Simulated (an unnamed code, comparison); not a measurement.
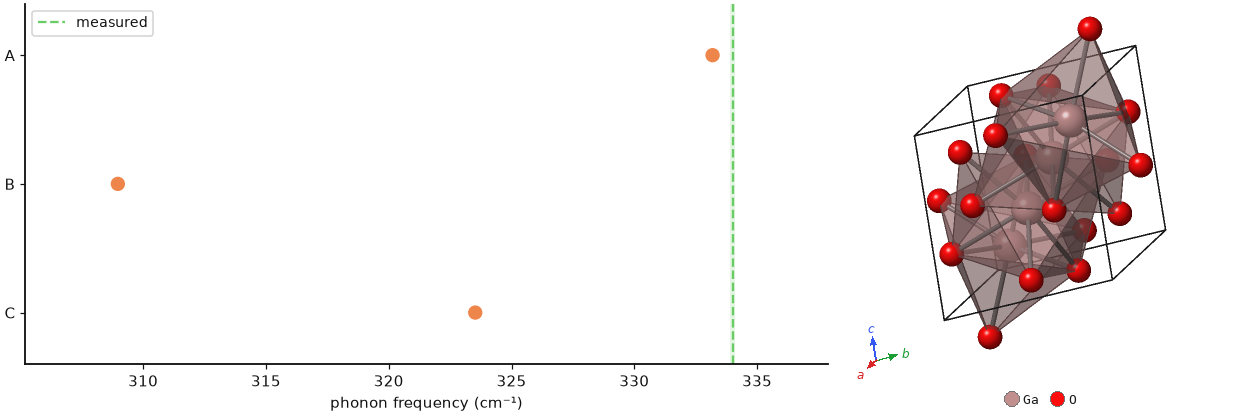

The plot gives the computed phonon frequency (Eu no.2) by several levels of theory beside the measured value for Ga₂O₃ (alpha, corundum), space group R-3c (No. 167). The labels are replaced by letters. In alphabetical order the cases are: PBE; PBEsol; r2SCAN. The cell is drawn beside the plot.

Starting cell:
```yaml
crystal:
  lattice:
    - [2.49973, 1.44322, 4.50032]
    - [-2.49973, 1.44322, 4.50032]
    - [0.00000, -2.88643, 4.50032]
  atoms:
    - { symbol: Ga, position: [0.35596, 0.35596, 0.35596] }
    - { symbol: Ga, position: [0.14404, 0.14404, 0.14404] }
    - { symbol: Ga, position: [0.64404, 0.64404, 0.64404] }
    - { symbol: Ga, position: [0.85596, 0.85596, 0.85596] }
    - { symbol: O, position: [0.55260, 0.94740, 0.25000] }
    - { symbol: O, position: [0.25000, 0.55260, 0.94740] }
    - { symbol: O, position: [0.94740, 0.25000, 0.55260] }
    - { symbol: O, position: [0.44740, 0.05260, 0.75000] }
    - { symbol: O, position: [0.75000, 0.44740, 0.05260] }
    - { symbol: O, position: [0.05260, 0.75000, 0.44740] }
```

Calculation (unnamed code): density functional and related methods for the ideal system with static nuclei, beside a published experiment.

- measurement temperature: 300 K

The measurement: infrared spectroscopic ellipsometry; epitaxial films on m-plane and c-plane sapphire.

Q: Which letter stands for which level of theory?

A: A: r2SCAN (333.2 cm⁻¹); B: PBE (309.0 cm⁻¹); C: PBEsol (323.5 cm⁻¹).

Keep in mind: about the measurement and the calculation: same mode; the paper's Eu-3 is the second Eu level counted upwards; runs made as convergence tests (coarser mesh, lower cutoff, thinner slab) are left out here.

Notes kept with the whole set of runs made for this paper; some concern runs or levels that aren't shown here:
- Warning in the output of PBE, coarse k mesh gamma on 3×3×3: WARN: field response: ε∞ stands inside a basis, on 6×6×6 points; the force constants stand on the 3×3×3 k-mesh, whose period is 10.74 times the interband length at k = (0.0000, 0.0000, 0.0000), direct gap 2.636 eV, under 14: take them and everything formed from them as unconverged, and compare with a denser kpoints.mp_grid
- The levels marked 'coarse k mesh' or 'cutoff lowered' are unconverged on purpose, to show what the saving costs.
- The runs used are flagged as follows: the k mesh is coarse for the response to a field (PBE, coarse k mesh gamma on 3×3×3).
- A check of the database entry that serves as start cell says: measured hot, at 773 K. It is no reference to that extent; relaxed levels don't depend on it.
- Finished on this crystal but giving none of the quantities compared: PBEsol+SOC, G0W0 on PBE, dielectric-dependent PBE0, r2SCANh.

Run times: 12 of the runs behind this (unnamed code) took 10 s to 38 min of wall time each (median 1.9 min), on 1 to 4 threads of various AMD EPYC, Arm Neoverse and Intel Xeon processors. Among them: PBEsol cell relaxation (10 atoms), 10 s on 4 threads; r2SCAN cell relaxation (10 atoms), 12 s on 4 threads; PBE cell relaxation (2 runs, 10 atoms), 10 to 34 s each on 1 to 4 threads; r2SCAN phonon run, 7.7 min on 4 threads; PBEsol phonon run, 8.7 min on 4 threads; PBE phonon run (2 runs), 3.3 to 38 min each on 1 to 4 threads. Launch command of the longest: `dft run input.yaml --threads 4 --pin off --max-ram 10240MiB --backend cpu --events-out ev --progress --plain --runs-dir out`. This isn't a like-for-like benchmark. The hosts were shared, so the times are rough. The unnamed code was a development build.
